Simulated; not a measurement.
```yaml
crystal:
  lattice:
    - [-3.15409, -5.46304, 0.00000]
    - [6.30818, 0.00000, 0.00000]
    - [0.00000, 0.00000, 12.14483]
  atoms:
    - { symbol: W, position: [0.17192, 0.82841, 0.73231] }
    - { symbol: W, position: [0.17193, 0.34284, 0.73231] }
    - { symbol: W, position: [0.65754, 0.82842, 0.73231] }
    - { symbol: W, position: [0.66710, 0.33323, 0.74332] }
    - { symbol: W, position: [0.34343, 0.17135, 0.26655] }
    - { symbol: W, position: [0.33380, 0.66653, 0.25553] }
    - { symbol: W, position: [0.82899, 0.17134, 0.26655] }
    - { symbol: W, position: [0.82899, 0.65691, 0.26653] }
    - { symbol: S, position: [0.15885, 0.84150, 0.13434] }
    - { symbol: S, position: [0.15884, 0.31658, 0.13436] }
    - { symbol: S, position: [0.68370, 0.84148, 0.13435] }
    - { symbol: S, position: [0.66710, 0.33317, 0.13093] }
    - { symbol: S, position: [0.33967, 0.16949, 0.60820] }
    - { symbol: S, position: [0.33381, 0.66657, 0.60151] }
    - { symbol: S, position: [0.83085, 0.16951, 0.60821] }
    - { symbol: S, position: [0.83085, 0.66067, 0.60821] }
    - { symbol: S, position: [0.17008, 0.83026, 0.39065] }
    - { symbol: S, position: [0.17008, 0.33909, 0.39065] }
    - { symbol: S, position: [0.66125, 0.83026, 0.39064] }
    - { symbol: S, position: [0.66716, 0.33323, 0.39735] }
    - { symbol: S, position: [0.31717, 0.15825, 0.86450] }
    - { symbol: S, position: [0.33379, 0.66656, 0.86791] }
    - { symbol: S, position: [0.84209, 0.15828, 0.86451] }
    - { symbol: S, position: [0.84208, 0.68313, 0.86451] }
    - { symbol: W, position: [0.00040, 0.99989, 0.99943] }
```

Computed with DFT PBE+D3(BJ), scalar-relativistic, plane waves, PAW.

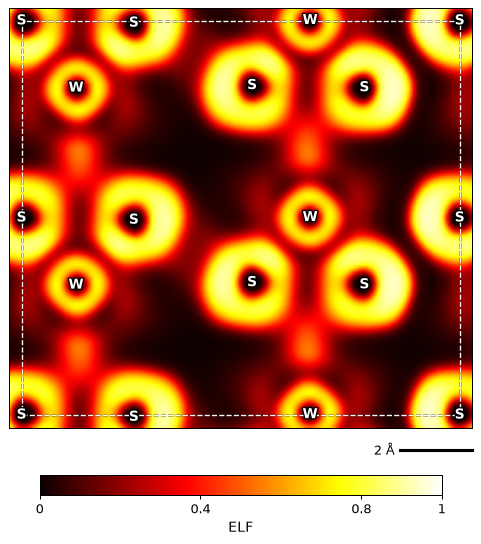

W$_{9}$S$_{16}$ (cell with a defect). ELF on the (110) plane of the calculation cell.

Core electrons are frozen (PAW), and the valence fields are smoothed inside the atomic spheres.

What does the map show?

The section cuts through W and S sites.
W–S (2.40 Å): the ELF peaks at about 0.85 in the valence shell of S, 0.8 Å from its nucleus, and is about 0.50 at the midpoint.
W–S (2.42 Å): the ELF peaks at about 0.85 in the valence shell of S, 0.8 Å from its nucleus, and is about 0.50 at the midpoint.
The features right at W lie inside the PAW spheres, where the map follows smoothed inner orbitals and isn't to be read closely.

The PBE+D3(BJ) relaxation behind this (25 atoms in its input) needed 4.8 min of wall time on 4 threads of Arm Neoverse V1, with a peak memory of 1.5 GiB. Launch command: `dft run input.yaml --threads 4 --pin off --max-ram 10240MiB --backend cpu --events-out ev --progress --plain --runs-dir out`. The host was shared, so the time is rough. The program was a development build.
